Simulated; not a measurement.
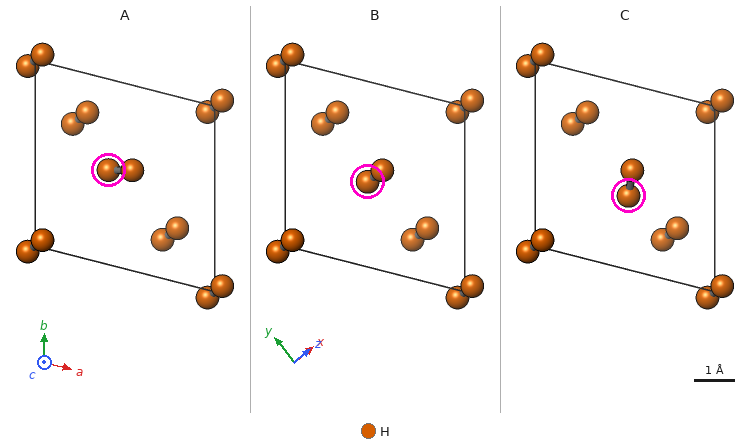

Energy scan for a crystal of H (I4/mmm), in which an H atom (one in each cell of 8 atoms) is moved along Cartesian [0 1 0], all else fixed. The picture is a ball-and-stick view of the cell of the calculation, seen along the c axis. The ringed atoms are those of the scanned coordinate.

Level of theory: DFT PBE, scalar-relativistic, plane waves, PAW. (plane-wave cutoff 420 eV; k-point mesh 6 × 6 × 6; occupations gaussian; smearing width 0.05 eV; no spin polarisation). Energies (free energies at the smearing named) are counted from the relaxed crystal.

Rank the frames from lowest to highest energy.

Answer. Lowest first: B (the displacement 0.00 Å, 0.0 meV/cell), A (the displacement 0.375 Å, 114.5 meV/cell), C (the displacement −0.45 Å, 211.0 meV/cell). Over the whole scan: of the computed points the lowest is at the displacement 0.00 Å, 0.0 meV/cell. At the ends of the scan the energy is 211.0 meV/cell (−0.45 Å) and 211.0 meV/cell (0.45 Å). The well is symmetric. The distortion takes the space group from I4/mmm to Cm.

Cost: 7 of the runs behind this (PBE single point; inputs of 8 atoms) took 2.7 to 11 s of wall time each (median 7.3 s), on one thread of Arm Neoverse V1. Launch command: `dft run input.yaml --threads 1 --pin off --max-ram 2560MiB --backend cpu --events-out ev --progress --plain --runs-dir out`. The hosts were shared with other jobs. The program was a development build.
